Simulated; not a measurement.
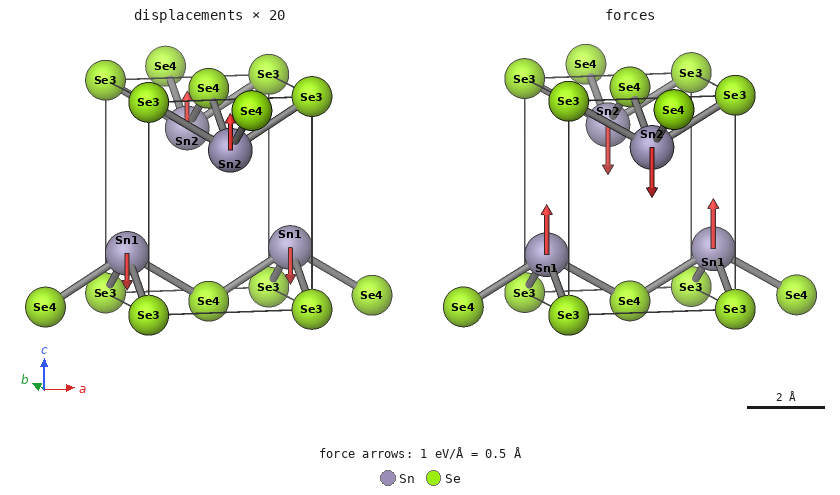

Left: a symmetric starting cell of SnSe (made from another compound by putting Se in place of O), with red arrows for the displacements applied to it (without the part that the change of the cell carries along). Right: the displaced structure with the computed forces. Besides, the cell is strained by +0.6 % along c and +2.1 % across it (volume +4.7 %). A ball-and-stick model of the cell of the calculation, seen slightly off an axis.

Method: DFT PBEsol, scalar-relativistic, plane waves, PAW. Settings: plane-wave cutoff 420 eV; k-point mesh 10 × 10 × 8; occupations gaussian; smearing width 0.1 eV; no spin polarisation.

Q: Describe the distortion and the response.

A: The Sn atoms are displaced by 0.05 Å relative to the cell: Sn1 0.05 Å along −c. No relaxation follows. The starting cell wasn't computed here and needn't be at equilibrium, so the pressure needn't be due to the change alone. Among the bonded contacts that change: Se–Sn 2.575 → 2.592 Å. The space group stays P4/nmm (No. 129). The pressure is 15.3 GPa (not all of it need come from the change, since the unchanged cell can be under pressure at this level too). The principal stresses (compression positive) are 7.7 GPa along c and 19.1 GPa across it. The largest forces, 2.7 eV/Å, act on Sn1 and Sn2; on Sn1 it points along +c. The forces point straight back along the displacements (cosine −1.00).

The PBEsol single point behind this (4 atoms in its input) needed 47 s of wall time on one thread (processor not recorded). Command: `dft run input.yaml --threads 1 --pin off --max-ram 1331MiB --backend cpu --events-out ev --progress --plain --runs-dir out`. The program was a development build.
